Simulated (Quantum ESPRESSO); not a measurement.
# Band-structure run of TiO$_{2}$ (part 1 of 2)

- system: TiO$_{2}$ (I4₁/amd, 6 atoms in the cell)
- method: Kohn-Sham DFT of a periodic cell, r2SCAN, SG15 PBE 1.2 (Quantum ESPRESSO 7.5)

The structure derives from an entry of the Crystallography Open Database.

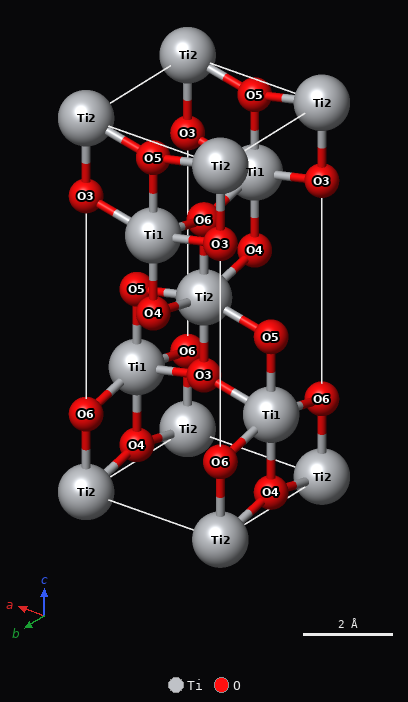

Fig. 1: The input geometry (ball-and-stick view of the cell 2 times as large as that of the calculation, set on its symmetry axes, seen at an oblique angle; atoms are numbered from 1 in the order of the input).

The input
```
&CONTROL
  calculation = 'scf'
  prefix = 'pwscf'
  outdir = './tmp'
  pseudo_dir = './pseudo'
  tprnfor = .true.
  tstress = .true.
  disk_io = 'low'
/
&SYSTEM
  ibrav = 0
  celldm(1) = 8
  nat = 6
  ntyp = 2
  ecutwfc = 88
  nbnd = 33
  input_dft = 'r2scan'
  occupations = 'smearing'
  smearing = 'fd'
  degauss = 0.00367493
  nosym = .true.
/
&ELECTRONS
  conv_thr = 1d-08
  electron_maxstep = 120
  mixing_beta = 0.5
/
ATOMIC_SPECIES
Ti    47.8670 Ti_ONCV_PBE-1.2.upf
O     15.9990 O_ONCV_PBE-1.2.upf
CELL_PARAMETERS alat
 -0.4469438500506   0.4469438500506   1.1237492615853
  0.4469438500506  -0.4469438500506   1.1237492615853
  0.4469438500506   0.4469438500506  -1.1237492615853
ATOMIC_POSITIONS crystal
Ti     0.7500000000    0.2500000000    0.5000000000
Ti     0.0000000000    0.0000000000    0.0000000000
O      0.7919000000    0.7919000000    0.0000000000
O      0.5419000000    0.0419000000    0.5000000000
O      0.9581000000    0.4581000000    0.5000000000
O      0.2081000000    0.2081000000    0.0000000000
K_POINTS automatic
4 4 4 0 0 0
```

File bands_first_try.in
```
&CONTROL
  calculation = 'bands'
  prefix = 'pwscf'
  outdir = './tmp'
  pseudo_dir = './pseudo'
  disk_io = 'low'
  verbosity = 'high'
/
&SYSTEM
  ibrav = 0
  celldm(1) = 8
  nat = 6
  ntyp = 2
  ecutwfc = 88
  nbnd = 33
  input_dft = 'r2scan'
  occupations = 'smearing'
  smearing = 'fd'
  degauss = 0.00367493
  nosym = .true.
/
&ELECTRONS
  conv_thr = 1d-08
  electron_maxstep = 120
  mixing_beta = 0.5
  diago_full_acc = .true.
  startingwfc = 'random'
/
ATOMIC_SPECIES
Ti    47.8670 Ti_ONCV_PBE-1.2.upf
O     15.9990 O_ONCV_PBE-1.2.upf
CELL_PARAMETERS alat
 -0.4469438500506   0.4469438500506   1.1237492615853
  0.4469438500506  -0.4469438500506   1.1237492615853
  0.4469438500506   0.4469438500506  -1.1237492615853
ATOMIC_POSITIONS crystal
Ti     0.7500000000    0.2500000000    0.5000000000
Ti     0.0000000000    0.0000000000    0.0000000000
O      0.7919000000    0.7919000000    0.0000000000
O      0.5419000000    0.0419000000    0.5000000000
O      0.9581000000    0.4581000000    0.5000000000
O      0.2081000000    0.2081000000    0.0000000000
K_POINTS crystal
60
 0.0000000000  0.0000000000  0.0000000000 1
 0.0000000000  0.0000000000  0.0555555556 1
 0.0000000000  0.0000000000  0.1111111111 1
 0.0000000000  0.0000000000  0.1666666667 1
 0.0000000000  0.0000000000  0.2222222222 1
 0.0000000000  0.0000000000  0.2777777778 1
 0.0000000000  0.0000000000  0.3333333333 1
 0.0000000000  0.0000000000  0.3888888889 1
 0.0000000000  0.0000000000  0.4444444444 1
 0.0000000000  0.0000000000  0.5000000000 1
-0.0790928267  0.0790928267  0.5000000000 1
-0.1211835440  0.1211835440  0.4579092827 1
-0.1632742614  0.1632742614  0.4158185653 1
-0.2053649787  0.2053649787  0.3737278480 1
-0.2474556960  0.2474556960  0.3316371307 1
-0.2895464134  0.2895464134  0.2895464134 1
-0.2481826400  0.2481826400  0.2481826400 1
-0.2068188667  0.2068188667  0.2068188667 1
-0.1654550933  0.1654550933  0.1654550933 1
-0.1240913200  0.1240913200  0.1240913200 1
-0.0827275467  0.0827275467  0.0827275467 1
-0.0413637733  0.0413637733  0.0413637733 1
 0.0000000000  0.0000000000  0.0000000000 1
 0.1000000000  0.1000000000 -0.1000000000 1
 0.2000000000  0.2000000000 -0.2000000000 1
 0.3000000000  0.3000000000 -0.3000000000 1
 0.4000000000  0.4000000000 -0.4000000000 1
 0.5000000000  0.5000000000 -0.5000000000 1
 0.4579092827  0.5420907173 -0.4579092827 1
 0.4158185653  0.5841814347 -0.4158185653 1
 0.3737278480  0.6262721520 -0.3737278480 1
 0.3316371307  0.6683628693 -0.3316371307 1
 0.2895464134  0.7104535866 -0.2895464134 1
 0.1447732067  0.6052267933 -0.1447732067 1
 0.0000000000  0.5000000000  0.0000000000 1
 0.0312500000  0.4687500000  0.0312500000 1
 0.0625000000  0.4375000000  0.0625000000 1
 0.0937500000  0.4062500000  0.0937500000 1
 0.1250000000  0.3750000000  0.1250000000 1
 0.1562500000  0.3437500000  0.1562500000 1
 0.1875000000  0.3125000000  0.1875000000 1
 0.2187500000  0.2812500000  0.2187500000 1
 0.2500000000  0.2500000000  0.2500000000 1
 0.3333333333  0.3333333333  0.1403023911 1
 0.4166666667  0.4166666667  0.0306047822 1
 0.5000000000  0.5000000000 -0.0790928267 1
 0.5000000000  0.5000000000 -0.1211835440 1
 0.5000000000  0.5000000000 -0.1632742614 1
 0.5000000000  0.5000000000 -0.2053649787 1
 0.5000000000  0.5000000000 -0.2474556960 1
 0.5000000000  0.5000000000 -0.2895464134 1
 0.5000000000  0.5000000000 -0.3316371307 1
 0.5000000000  0.5000000000 -0.3737278480 1
 0.5000000000  0.5000000000 -0.4158185653 1
 0.5000000000  0.5000000000 -0.4579092827 1
 0.5000000000  0.5000000000 -0.5000000000 1
 0.0000000000  0.0000000000  0.5000000000 1
 0.0833333333  0.0833333333  0.4166666667 1
 0.1666666667  0.1666666667  0.3333333333 1
 0.2500000000  0.2500000000  0.2500000000 1
```

File bands.in
```
&CONTROL
  calculation = 'bands'
  prefix = 'pwscf'
  outdir = './tmp'
  pseudo_dir = './pseudo'
  disk_io = 'low'
  verbosity = 'high'
/
&SYSTEM
  ibrav = 0
  celldm(1) = 8
  nat = 6
  ntyp = 2
  ecutwfc = 88
  nbnd = 33
  input_dft = 'r2scan'
  occupations = 'smearing'
  smearing = 'fd'
  degauss = 0.00367493
  nosym = .true.
/
&ELECTRONS
  conv_thr = 1d-08
  electron_maxstep = 120
  mixing_beta = 0.5
  diago_full_acc = .true.
/
ATOMIC_SPECIES
Ti    47.8670 Ti_ONCV_PBE-1.2.upf
O     15.9990 O_ONCV_PBE-1.2.upf
CELL_PARAMETERS alat
 -0.4469438500506   0.4469438500506   1.1237492615853
  0.4469438500506  -0.4469438500506   1.1237492615853
  0.4469438500506   0.4469438500506  -1.1237492615853
ATOMIC_POSITIONS crystal
Ti     0.7500000000    0.2500000000    0.5000000000
Ti     0.0000000000    0.0000000000    0.0000000000
O      0.7919000000    0.7919000000    0.0000000000
O      0.5419000000    0.0419000000    0.5000000000
O      0.9581000000    0.4581000000    0.5000000000
O      0.2081000000    0.2081000000    0.0000000000
K_POINTS crystal
60
 0.0000000000  0.0000000000  0.0000000000 1
 0.0000000000  0.0000000000  0.0555555556 1
 0.0000000000  0.0000000000  0.1111111111 1
 0.0000000000  0.0000000000  0.1666666667 1
 0.0000000000  0.0000000000  0.2222222222 1
 0.0000000000  0.0000000000  0.2777777778 1
 0.0000000000  0.0000000000  0.3333333333 1
 0.0000000000  0.0000000000  0.3888888889 1
 0.0000000000  0.0000000000  0.4444444444 1
 0.0000000000  0.0000000000  0.5000000000 1
-0.0790928267  0.0790928267  0.5000000000 1
-0.1211835440  0.1211835440  0.4579092827 1
-0.1632742614  0.1632742614  0.4158185653 1
-0.2053649787  0.2053649787  0.3737278480 1
-0.2474556960  0.2474556960  0.3316371307 1
-0.2895464134  0.2895464134  0.2895464134 1
-0.2481826400  0.2481826400  0.2481826400 1
-0.2068188667  0.2068188667  0.2068188667 1
-0.1654550933  0.1654550933  0.1654550933 1
-0.1240913200  0.1240913200  0.1240913200 1
-0.0827275467  0.0827275467  0.0827275467 1
-0.0413637733  0.0413637733  0.0413637733 1
 0.0000000000  0.0000000000  0.0000000000 1
 0.1000000000  0.1000000000 -0.1000000000 1
 0.2000000000  0.2000000000 -0.2000000000 1
 0.3000000000  0.3000000000 -0.3000000000 1
 0.4000000000  0.4000000000 -0.4000000000 1
 0.5000000000  0.5000000000 -0.5000000000 1
 0.4579092827  0.5420907173 -0.4579092827 1
 0.4158185653  0.5841814347 -0.4158185653 1
 0.3737278480  0.6262721520 -0.3737278480 1
 0.3316371307  0.6683628693 -0.3316371307 1
 0.2895464134  0.7104535866 -0.2895464134 1
 0.1447732067  0.6052267933 -0.1447732067 1
 0.0000000000  0.5000000000  0.0000000000 1
 0.0312500000  0.4687500000  0.0312500000 1
 0.0625000000  0.4375000000  0.0625000000 1
 0.0937500000  0.4062500000  0.0937500000 1
 0.1250000000  0.3750000000  0.1250000000 1
 0.1562500000  0.3437500000  0.1562500000 1
 0.1875000000  0.3125000000  0.1875000000 1
 0.2187500000  0.2812500000  0.2187500000 1
 0.2500000000  0.2500000000  0.2500000000 1
 0.3333333333  0.3333333333  0.1403023911 1
 0.4166666667  0.4166666667  0.0306047822 1
 0.5000000000  0.5000000000 -0.0790928267 1
 0.5000000000  0.5000000000 -0.1211835440 1
 0.5000000000  0.5000000000 -0.1632742614 1
 0.5000000000  0.5000000000 -0.2053649787 1
 0.5000000000  0.5000000000 -0.2474556960 1
 0.5000000000  0.5000000000 -0.2895464134 1
 0.5000000000  0.5000000000 -0.3316371307 1
 0.5000000000  0.5000000000 -0.3737278480 1
 0.5000000000  0.5000000000 -0.4158185653 1
 0.5000000000  0.5000000000 -0.4579092827 1
 0.5000000000  0.5000000000 -0.5000000000 1
 0.0000000000  0.0000000000  0.5000000000 1
 0.0833333333  0.0833333333  0.4166666667 1
 0.1666666667  0.1666666667  0.3333333333 1
 0.2500000000  0.2500000000  0.2500000000 1
```

Machine: 4 threads of Arm Neoverse V2, 112 GiB of memory available, shared host.

Run as:
```bash
OMP_NUM_THREADS=1 mpirun -n 4 pw.x -nk 2 -in pw.in > pw.out
OMP_NUM_THREADS=1 mpirun -n 4 pw.x -nk 4 -in bands_first_try.in > bands_first_try.out
OMP_NUM_THREADS=1 mpirun -n 4 pw.x -nk 4 -in bands.in > bands.out
```

What the program printed
```
This program is part of the open-source Quantum ESPRESSO suite
     for quantum simulation of materials; please cite
         "P. Giannozzi et al., J. Phys.:Condens. Matter 21 395502 (2009);
         "P. Giannozzi et al., J. Phys.:Condens. Matter 29 465901 (2017);
         "P. Giannozzi et al., J. Chem. Phys. 152 154105 (2020);
          URL
     in publications or presentations arising from this work. More details at

     IMPORTANT: XC functional enforced from input :
     Exchange-correlation= R2SCAN
                           (   0   0   0   0   0 497 498)
     Any further DFT definition will be discarded
     Please, verify this is what you really want

     K-points division:     npool     =       2
     Subspace diagonalization in iterative solution of the eigenvalue problem:
     a serial algorithm will be used

     --------------------
     sticks:   dense  smooth     PW     G-vecs:    dense   smooth      PW
     Min        1271    1271    411                25620    25620    4731
     Max        1272    1272    412                25621    25621    4732
     Sum        2543    2543    823                51241    51241    9463

     Using Slab Decomposition

     bravais-lattice index     =            0
     lattice parameter (alat)  =       8.0000  a.u.
     unit-cell volume          =     459.7326 (a.u.)^3
     number of atoms/cell      =            6
     number of atomic types    =            2
     number of electrons       =        48.00
     number of Kohn-Sham states=           33
     kinetic-energy cutoff     =      88.0000  Ry
     charge density cutoff     =     352.0000  Ry
     scf convergence threshold =      1.0E-08
     mixing beta               =       0.5000
     number of iterations used =            8  plain     mixing
     Exchange-correlation= R2SCAN
                           (   0   0   0   0   0 497 498)

     celldm(1)=   8.000000  celldm(2)=   0.000000  celldm(3)=   0.000000
     celldm(4)=   0.000000  celldm(5)=   0.000000  celldm(6)=   0.000000

     crystal axes: (cart. coord. in units of alat)
               a(1) = (  -0.446944   0.446944   1.123749 )
               a(2) = (   0.446944  -0.446944   1.123749 )
               a(3) = (   0.446944   0.446944  -1.123749 )

     reciprocal axes: (cart. coord. in units 2 pi/alat)
               b(1) = ( -0.000000  1.118709  0.444939 )
               b(2) = (  1.118709 -0.000000  0.444939 )
               b(3) = (  1.118709  1.118709  0.000000 )

     PseudoPot. # 1 for Ti read from file:
     Ti_ONCV_PBE-1.2.upf
     Pseudo is Norm-conserving, Zval = 12.0
     Generated using ONCVPSP code by D. R. Hamann
     Using radial grid of  602 points,  6 beta functions with:
                l(1) =   0
                l(2) =   0
                l(3) =   1
                l(4) =   1
                l(5) =   2
                l(6) =   2

     PseudoPot. # 2 for O  read from file:
     O_ONCV_PBE-1.2.upf
     Pseudo is Norm-conserving, Zval =  6.0
     Generated using ONCVPSP code by D. R. Hamann
     Using radial grid of  602 points,  4 beta functions with:
                l(1) =   0
                l(2) =   0
                l(3) =   1
                l(4) =   1

     atomic species   valence    mass     pseudopotential
     Ti               12.00    47.86700     Ti( 1.00)
     O                 6.00    15.99900     O ( 1.00)

     No symmetry found

   Cartesian axes

     site n.     atom                  positions (alat units)
         1        Ti     tau(   1) = (   0.0000000   0.4469439   0.5618746  )
         2        Ti     tau(   2) = (   0.0000000   0.0000000   0.0000000  )
         3        O      tau(   3) = (  -0.0000000   0.0000000   1.7797941  )
         4        O      tau(   4) = (  -0.0000000   0.4469439   0.0941702  )
         5        O      tau(   5) = (   0.0000000   0.4469439   1.0295791  )
         6        O      tau(   6) = (  -0.0000000   0.0000000   0.4677044  )

     number of k points=    36  Fermi-Dirac smearing, width (Ry)=  0.0037
                       cart. coord. in units 2pi/alat
        k(    1) = (   0.0000000   0.0000000   0.0000000), wk =   0.0312500
        k(    2) = (   0.2796772   0.2796772   0.0000000), wk =   0.0625000
        k(    3) = (  -0.5593544  -0.5593544   0.0000000), wk =   0.0312500
        k(    4) = (   0.2796772  -0.0000000   0.1112348), wk =   0.0625000
        k(    5) = (   0.5593544   0.2796772   0.1112348), wk =   0.0625000
        k(    6) = (  -0.2796772  -0.5593544   0.1112348), wk =   0.0625000
        k(    7) = (   0.0000000  -0.2796772   0.1112348), wk =   0.0625000
        k(    8) = (  -0.5593544   0.0000000  -0.2224696), wk =   0.0312500
        k(    9) = (  -0.2796772   0.2796772  -0.2224696), wk =   0.0625000
        k(   10) = (  -1.1187088  -0.5593544  -0.2224696), wk =   0.0312500
        k(   11) = (  -0.0000000   0.2796772   0.1112348), wk =   0.0625000
        k(   12) = (   0.2796772   0.5593544   0.1112348), wk =   0.0625000
        k(   13) = (  -0.5593544  -0.2796772   0.1112348), wk =   0.0625000
        k(   14) = (  -0.2796772   0.0000000   0.1112348), wk =   0.0625000
        k(   15) = (   0.2796772   0.2796772   0.2224696), wk =   0.0625000
        k(   16) = (   0.5593544   0.5593544   0.2224696), wk =   0.0625000
        k(   17) = (  -0.2796772  -0.2796772   0.2224696), wk =   0.0625000
        k(   18) = (   0.0000000   0.0000000   0.2224696), wk =   0.0625000
        k(   19) = (  -0.5593544   0.2796772  -0.1112348), wk =   0.0625000
        k(   20) = (  -0.2796772   0.5593544  -0.1112348), wk =   0.0625000
        k(   21) = (  -1.1187088  -0.2796772  -0.1112348), wk =   0.0625000
        k(   22) = (  -0.8390316   0.0000000  -0.1112348), wk =   0.0625000
        k(   23) = (  -0.2796772   0.2796772   0.0000000), wk =   0.0625000
        k(   24) = (   0.0000000   0.5593544   0.0000000), wk =   0.0625000
        k(   25) = (  -0.8390316  -0.2796772   0.0000000), wk =   0.0625000
        k(   26) = (  -0.5593544   0.0000000   0.0000000), wk =   0.0625000
        k(   27) = (   0.0000000  -0.5593544  -0.2224696), wk =   0.0312500
        k(   28) = (   0.2796772  -0.2796772  -0.2224696), wk =   0.0625000
        k(   29) = (  -0.5593544  -1.1187088  -0.2224696), wk =   0.0312500
        k(   30) = (   0.2796772  -0.5593544  -0.1112348), wk =   0.0625000
        k(   31) = (   0.5593544  -0.2796772  -0.1112348), wk =   0.0625000
        k(   32) = (  -0.2796772  -1.1187088  -0.1112348), wk =   0.0625000
        k(   33) = (   0.0000000  -0.8390316  -0.1112348), wk =   0.0625000
        k(   34) = (  -0.5593544  -0.5593544  -0.4449391), wk =   0.0312500
        k(   35) = (  -0.2796772  -0.2796772  -0.4449391), wk =   0.0625000
        k(   36) = (  -1.1187088  -1.1187088  -0.4449391), wk =   0.0312500

     Dense  grid:    51241 G-vectors     FFT dimensions: (  64,  64,  64)

     WARNING: libxc functional with ID  497 depends
      on external parameters: check the user_guide of
      QE if you need to modify them or to check their
      default values.

     WARNING: libxc functional with ID  498 depends
      on external parameters: check the user_guide of
      QE if you need to modify them or to check their
      default values.

     Initial potential from superposition of free atoms

     starting charge      47.7767, renormalised to      48.0000
     Starting wfcs are random

     Self-consistent Calculation

     iteration #  1     ecut=    88.00 Ry     beta= 0.50
     Davidson diagonalization with overlap
     ethr =  1.00E-02,  avg # of iterations = 13.3

     total energy              =    -358.59987950 Ry
     estimated scf accuracy    <      90.91754940 Ry

     iteration #  2     ecut=    88.00 Ry     beta= 0.50
     Davidson diagonalization with overlap
     ethr =  1.00E-02,  avg # of iterations =  2.3

     total energy              =    -358.77999456 Ry
     estimated scf accuracy    <      12.14833534 Ry

     iteration #  3     ecut=    88.00 Ry     beta= 0.50
     Davidson diagonalization with overlap
     ethr =  1.00E-02,  avg # of iterations =  1.7

     total energy              =    -359.33667564 Ry
     estimated scf accuracy    <      12.61368960 Ry

     iteration #  4     ecut=    88.00 Ry     beta= 0.50
     Davidson diagonalization with overlap
     ethr =  1.00E-02,  avg # of iterations =  1.0

     total energy              =    -359.47360113 Ry
     estimated scf accuracy    <       0.21027954 Ry

     iteration #  5     ecut=    88.00 Ry     beta= 0.50
     Davidson diagonalization with overlap
     ethr =  4.38E-04,  avg # of iterations =  3.9

     total energy              =    -359.48946060 Ry
     estimated scf accuracy    <       0.02341378 Ry

     iteration #  6     ecut=    88.00 Ry     beta= 0.50
     Davidson diagonalization with overlap
     ethr =  4.88E-05,  avg # of iterations =  4.9

     total energy              =    -359.49049257 Ry
     estimated scf accuracy    <       0.03539479 Ry

     iteration #  7     ecut=    88.00 Ry     beta= 0.50
     Davidson diagonalization with overlap
     ethr =  4.88E-05,  avg # of iterations =  1.0

     total energy              =    -359.49073676 Ry
     estimated scf accuracy    <       0.00449808 Ry

     iteration #  8     ecut=    88.00 Ry     beta= 0.50
     Davidson diagonalization with overlap
     ethr =  9.37E-06,  avg # of iterations =  1.4

     total energy              =    -359.49086378 Ry
     estimated scf accuracy    <       0.00017845 Ry

     iteration #  9     ecut=    88.00 Ry     beta= 0.50
     Davidson diagonalization with overlap
     ethr =  3.72E-07,  avg # of iterations =  4.8

     total energy              =    -359.49089475 Ry
     estimated scf accuracy    <       0.00011453 Ry

     iteration # 10     ecut=    88.00 Ry     beta= 0.50
     Davidson diagonalization with overlap
     ethr =  2.39E-07,  avg # of iterations =  1.0

     total energy              =    -359.49089333 Ry
     estimated scf accuracy    <       0.00003959 Ry

     iteration # 11     ecut=    88.00 Ry     beta= 0.50
     Davidson diagonalization with overlap
     ethr =  8.25E-08,  avg # of iterations =  1.0

     total energy              =    -359.49089430 Ry
     estimated scf accuracy    <       0.00000036 Ry
```

The r2SCAN band structure behind this (6 atoms in its input) lasted 4.4 min of wall time on 4 MPI ranks of Arm Neoverse V2. The machine was shared, so the time is rough.
